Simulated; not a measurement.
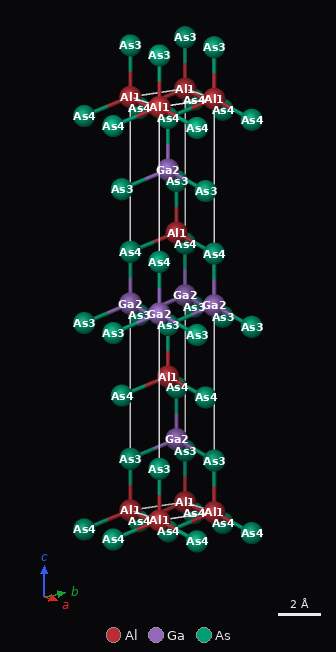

The starting point is crystalline AlGaAs2 (set up in R3m). The picture is a ball-and-stick view of the conventional cell (3 times the calculation's cell), seen slightly off an axis. Lengths and directions refer to the drawn axes.

Method: DFT PBE, scalar-relativistic, plane waves, PAW. Settings: plane-wave cutoff 420 eV; k-point mesh 12 × 12 × 12; occupations gaussian; smearing width 0.02 eV; no spin polarisation.

The variant: The crystal is put under a hydrostatic pressure of 8 GPa. Cell and atoms are relaxed at that pressure.

Predict the response.

Cell: a = b 4.057 → 3.925 Å (−3.3 %), c 19.872 → 19.217 Å (−3.3 %). Volume −9.5 %. The atoms keep their places relative to the cell (all moves are under 0.005 Å). Some distances before and after: As–Ga 2.488 → 2.406 Å, Al–As 2.480 → 2.399 Å. The space group stays R3m (No. 160). The energy rises by 51.2 meV per atom. Pressure: 0.0 GPa before, 8.0 GPa after. The gap on the k-mesh goes from 0.68 to 1.27 eV.

Drawn alike, the variant:

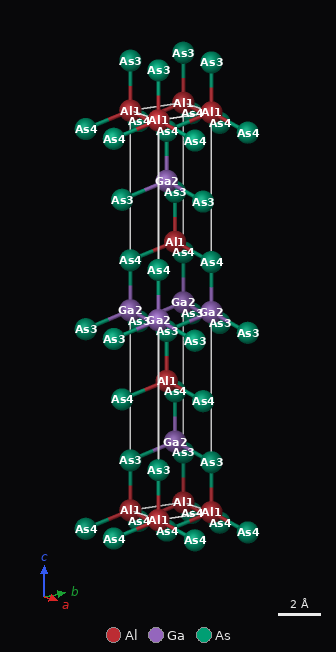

Timing: of two of the runs behind this (inputs of 4 atoms), the shorter needed 58 s of wall time and the longer 2.6 min, on 1 to 4 threads of Arm Neoverse V2. Of these: PBE cell relaxation, 58 s on 4 threads. The hosts were shared with other jobs. The program was a development build.
